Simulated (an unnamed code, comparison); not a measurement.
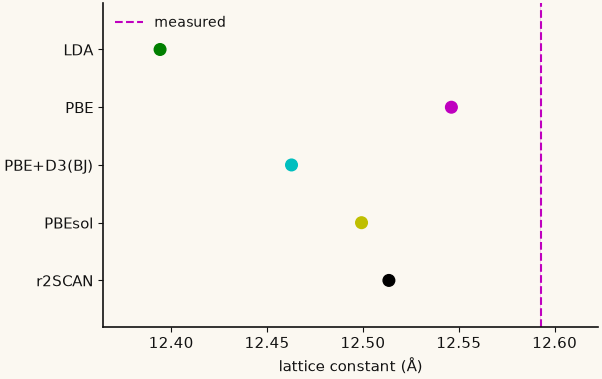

The plot gives the computed lattice constant c (R-3m, standard setting, hexagonal axes) by several levels of theory beside the measured value for B (alpha, rhombohedral), space group R-3m (No. 166).

Calculation (unnamed code): density functional and related methods for the ideal system with static nuclei, beside a published experiment.

- measurement temperature: 300 K

The measurement: single-crystal X-ray diffraction; single crystal, 75 x 139 x 140 um.

Settings: LDA: 420 eV, k mesh 9×9×9, own relaxed cell; PBE: 420 eV, k mesh 9×9×9, own relaxed cell; PBE+D3(BJ): 420 eV, k mesh 9×9×9, own relaxed cell; PBEsol: 420 eV, k mesh 6×6×6, own relaxed cell; r2SCAN: 500 eV, k mesh 9×9×9, own relaxed cell.

**What is the measured value?**

The measured value is 12.5927 ± 0.0003 Å.

**Which level comes nearest, and how far is each from the measurement?**

Nearest: PBE. From nearest to farthest: PBE 12.55 (−0.4 %); r2SCAN 12.51 (−0.6 %); PBEsol 12.50 (−0.7 %); PBE+D3(BJ) 12.46 (−1.0 %); LDA 12.39 (−1.6 %) (values in Å).

Caveats: about the measurement and the calculation: same quantity in the same hexagonal setting; measured at 300 K, computed with static nuclei; runs made as convergence tests (coarser mesh, lower cutoff, thinner slab) are left out here.

Notes kept with the whole set of runs made for this paper; some concern runs or levels that aren't shown here:
- The levels marked 'coarse k mesh' or 'cutoff lowered' are unconverged on purpose, to show what the saving costs.

The computed values:

```tsv
source	lattice constant (Å)
LDA	12.39
PBE	12.55
PBE+D3(BJ)	12.46
PBEsol	12.50
r2SCAN	12.51
measured	12.59
```

Timing: 11 of the runs behind this (unnamed code; inputs of 12 atoms) took 0.85 to 20 s of wall time each (median 11 s), on 1 to 4 threads of various AMD EPYC and Arm Neoverse processors. For example: PBEsol single point, 2 s on 4 threads; PBEsol cell relaxation (2 runs), 3 to 11 s each on 4 threads; PBE+D3(BJ) cell relaxation, 13 s on 2 threads; r2SCAN cell relaxation, 20 s on 2 threads. The times give a sense of scale, and aren't a controlled comparison. The hosts were shared, so the times are rough. The unnamed code was a development build.
